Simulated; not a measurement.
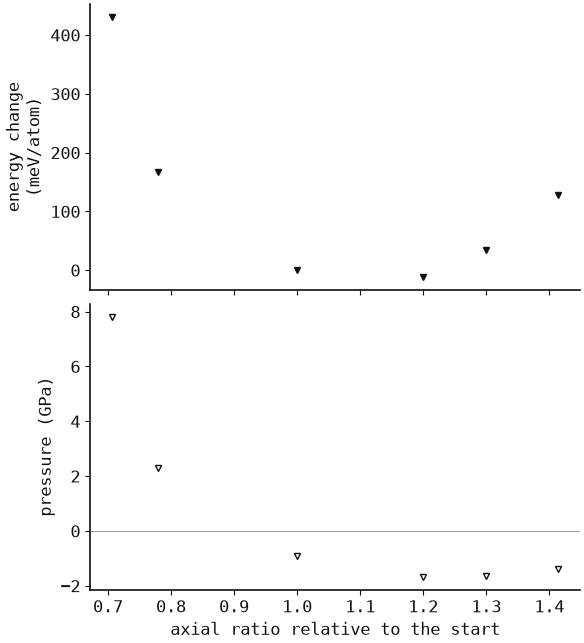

The plot gives the computed energy change and pressure against relative axial ratio for TiRh, space group Pm-3m (No. 221).

Starting cell:
```xyz
2
Lattice="3.1152 0.0000 0.0000 0.0000 3.1152 0.0000 0.0000 0.0000 3.1152" Properties=species:S:1:pos:R:3 pbc="T T T"
Ti    1.5576    1.5576    1.5576
Rh    0.0000    0.0000    0.0000
```

Calculation: deformation of a crystal at fixed volume, lengths along the axis scaled against those across it, fractional coordinates fixed, by plane-wave density functional theory with PAW datasets, free energies less that of the undisturbed cell, pressure positive in compression; scalar-relativistic. Level: PBE, no spin polarisation.

- wave cutoff: 420 eV
- k mesh: 18×18×18
- occupations: Gaussian
- smearing width: 0.15 eV
- k shift: (0, 0, 0) (mesh steps)
- start: as given
- path: tetragonal
- axis direction: (0, 0, 1) (Cartesian unit vector)

The point at relative axial ratio 0.850 is left out of the plot. What does the calculation give there?

| axial ratio relative to the start | energy change (meV/atom) | pressure (GPa) |
| --- | --- | --- |
| 0.850 | 36 | −0.146 |

Note: reference crystal is not relaxed.

Run times: 7 of the runs behind this (PBE single point; inputs of 2 atoms) needed 6.3 to 20 s of wall time each (median 17 s), on one thread (processor not recorded). The program was a development build.
